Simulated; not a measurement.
System: Al$_{24}$N$_{25}$ (cell charge −1, with a compensating background) (cell with a defect).

Al$_{24}$N$_{25}$ (cell charge −1, with a compensating background) (cell with a defect), 49 atoms, a = 8.02 Å, b = 8.02 Å, c = 8.02 Å, α = 85.02°, β = 85.02°, γ = 85.02°.

These are results of an electronic-structure code, DFT PBE, scalar-relativistic, plane waves, PAW, not measurements.

Question: What can the converged valence pseudo-density and electron localisation function tell about the bonding?

Answer: Al–N (1.85 Å): ρ is about 0.74 e/Å³ halfway; the ELF peaks at about 0.90 between the atoms (a polar covalent bond).
Al–N (1.91 Å): ρ is about 0.66 e/Å³ halfway; the ELF peaks at about 0.90 between the atoms, as expected for a polar covalent bond.

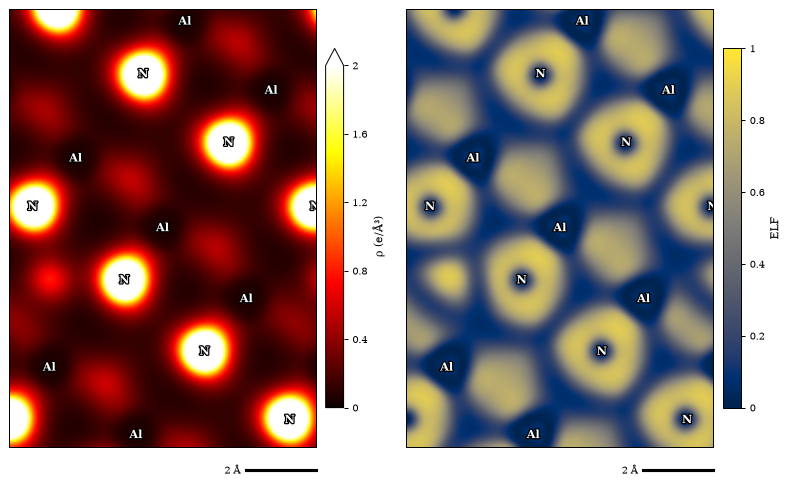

Computed valence pseudo-density and electron localisation function on the (101̄) plane of the calculation cell, in this order. Atoms just off the plane (Al, 0.8 Å away and N, 0.9 Å away) can leave unmarked features too.

Time and hardware: a run of the PBE relaxation behind this (49 atoms in its input) took 57 s of wall time on 4 threads of Arm Neoverse V1, with a peak memory of 1.7 GiB. The host was shared, so the time is rough. The program was a development build.
